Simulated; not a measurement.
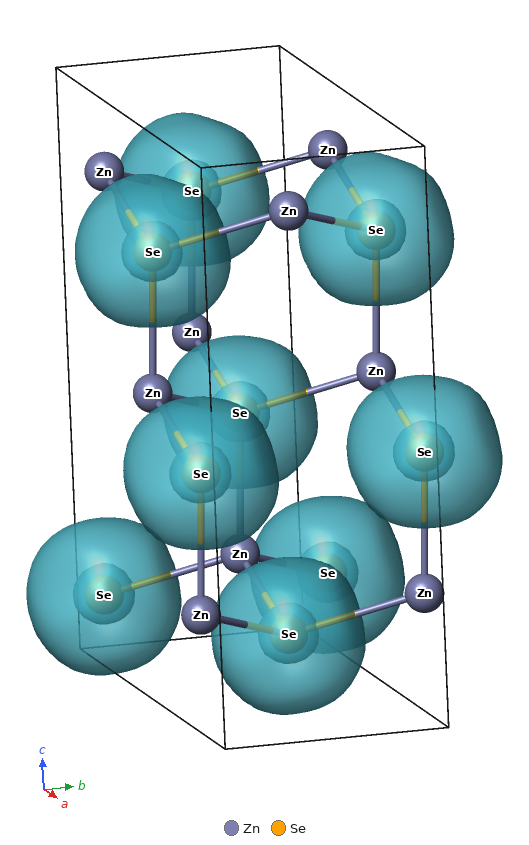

The picture shows: ZnSe. Isosurface of the ELF at 0.6 (cyan), seen slightly off an axis. Core shells and regions of very low density are left out. Sticks mark near contacts.

Space group Cm; not relaxed (largest force 0.8 eV/Å); computed pressure about −4 GPa in this cell.

Method: DFT LDA, scalar-relativistic, plane waves, PAW.

```
Zn Se
1.0
    -5.66760    2.83380    2.83380
     0.00000    2.83380   -2.83380
    -4.72281   -6.13999   -6.13999
Zn Se
6 6
Direct
  0.81249 0.50000 0.87497
  0.31249 0.00000 0.87497
  0.86802 0.00000 0.20830
  0.36802 0.50000 0.20830
  0.59026 0.00000 0.54163
  0.09026 0.50000 0.54163
  0.68747 0.50000 0.12497
  0.18747 0.00000 0.12497
  0.90970 0.00000 0.45830
  0.40970 0.50000 0.45830
  0.63193 0.00000 0.79163
  0.13193 0.50000 0.79163
```

### What do the ELF domains correspond to?

The ELF exceeds this value in six regions wrapped around Se (the valence shell of each), counted in one cell of 12 atoms. Regions shared between cells count once. Along the contacts the grid gives the following. Zn–Se (2.45 Å): the ELF is about 0.60 at the midpoint. Zn–Se (2.71 Å): the ELF is about 0.55 at the midpoint.

### Does the calculation make it a metal, or give it a gap?

It is gapped, with a Kohn–Sham gap of 0.75 eV at the computed k-points, an upper bound to the gap of this method.

The LDA single point behind this (6 atoms in its input) needed 22 s on 2 threads of Arm Neoverse V2, with a peak memory of 0.55 GiB. Launch command: `dft run input.yaml --threads 2 --pin off --max-ram 5120MiB --backend cpu --events-out ev --progress --plain --runs-dir out`. The host was shared, so the time is rough. The program was a development build.
